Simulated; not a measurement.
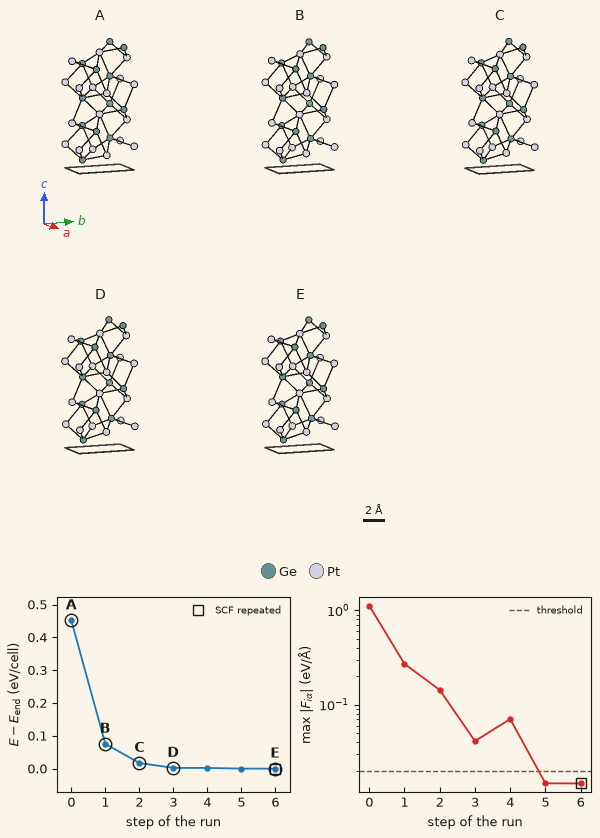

Frames of a relaxation of a slab of composition GePt (cut from the Pnma phase), marked on the history of the run. A ball-and-stick model of the cell of the calculation, outlined in the plane, without the vacuum (origin shifted), seen slightly off an axis.

The slab is the (0 0 1) face of GePt.

Level of theory: DFT PBE, scalar-relativistic, plane waves, PAW.

Input
```yaml
crystal:
  lattice:
    - [3.7445201704, 0.0, 0.0]
    - [0.0, 5.8271323179, 0.0]
    - [0.0, 0.0, 26.2978557326]
  atoms:
    - { symbol: Ge, position: [0.75, 0.686769771, 0.2851943549] }
    - { symbol: Pt, position: [0.25, 0.0017840779, 0.3100345141] }
    - { symbol: Pt, position: [0.25, 0.5017840779, 0.3368637058] }
    - { symbol: Ge, position: [0.75, 0.186769771, 0.3617038651] }
    - { symbol: Ge, position: [0.25, 0.813230229, 0.4028949482] }
    - { symbol: Pt, position: [0.75, 0.4982159221, 0.4277351075] }
    - { symbol: Pt, position: [0.75, 0.9982159221, 0.4545642992] }
    - { symbol: Ge, position: [0.25, 0.313230229, 0.4794044585] }
    - { symbol: Ge, position: [0.75, 0.686769771, 0.5205955415] }
    - { symbol: Pt, position: [0.25, 0.0017840779, 0.5454357008] }
    - { symbol: Pt, position: [0.25, 0.5017840779, 0.5722648925] }
    - { symbol: Ge, position: [0.75, 0.186769771, 0.5971050518] }
    - { symbol: Ge, position: [0.25, 0.813230229, 0.6382961349] }
    - { symbol: Pt, position: [0.75, 0.4982159221, 0.6631362942] }
    - { symbol: Pt, position: [0.75, 0.9982159221, 0.6899654859] }
    - { symbol: Ge, position: [0.25, 0.313230229, 0.7148056451] }
basis:
  ecutwfc: 420
kpoints:
  mp_grid: { grid: [9, 6, 1] }
hamiltonian:
  xc: pbe
scf:
  occupations: { method: gaussian, width: 0.1 }
output:
  forces: true
  eigenvalues: true
  write_density: true
  write_potential: true
  elf: true
  volumetric_format: npy
relax:
  adjacent_minimum: "off"
  f_tol: 0.02
  max_steps: 60
efield:
  axis: 3
  dipole_correction: true
  ramp_width: 0.04
```

Launched with:
```bash
dft run input.yaml --threads 8 --pin off --max-ram 15360MiB --backend cpu --events-out ev --progress --plain --runs-dir out
```

Q: What happens along the run?

A: Over 5 accepted moves (6 points after the start) the energy falls by 0.451 eV per cell of the calculation. The largest force component goes from 1.1 to 0.015 eV/Å. 1 step only repeated the SCF at the same geometry. The largest moves relative to the structure's centre, 0.24 Å, are those of Pt2, Ge4, Ge13 and Pt15. Pt15 goes at 9° to the normal (−c side). By element the largest moves are Pt 0.24 Å, Ge 0.24 Å. The cell stays as it was. Near-neighbour distances that change, for instance: Ge4–Pt7 2.678 → 2.886 Å, Ge12–Pt15 2.678 → 2.510 Å, Ge13–Pt15 2.552 → 2.469 Å, Ge13–Pt14 2.702 → 2.622 Å. Bond angles that change, for instance: Ge13–Pt15–Ge16 157.5° → 172.6°, Pt2–Ge4–Pt3 131.8° → 143.2°, Pt2–Ge4–Pt7 108.2° → 97.0°. From step 0 to 1: Pt atoms move most (0.19 Å), energy −0.376 eV per cell of the calculation. From step 1 to 2: Ge atoms move most (0.06 Å), energy −58.4 meV per cell of the calculation. From step 2 to 3: Ge atoms move most (0.08 Å), energy −15.0 meV per cell of the calculation. From step 3 to 6: Pt atoms move most (0.02 Å), energy −2.2 meV per cell of the calculation.

```tsv
step	E − E(0), meV/atom	largest force component, eV/Å	note
0	0.00	1.1211	
1	-23.49	0.2711	
2	-27.14	0.1433	
3	-28.08	0.0411	
4	-28.08	0.0704	
5	-28.22	0.0147	
6	-28.22	0.0146	same geometry, SCF repeated
```

The PBE relaxation behind this (16 atoms in its input) took 4.2 min of wall time on 8 threads of Arm Neoverse V2, with a peak memory of 3.9 GiB. The host was shared, and the program was a development build.
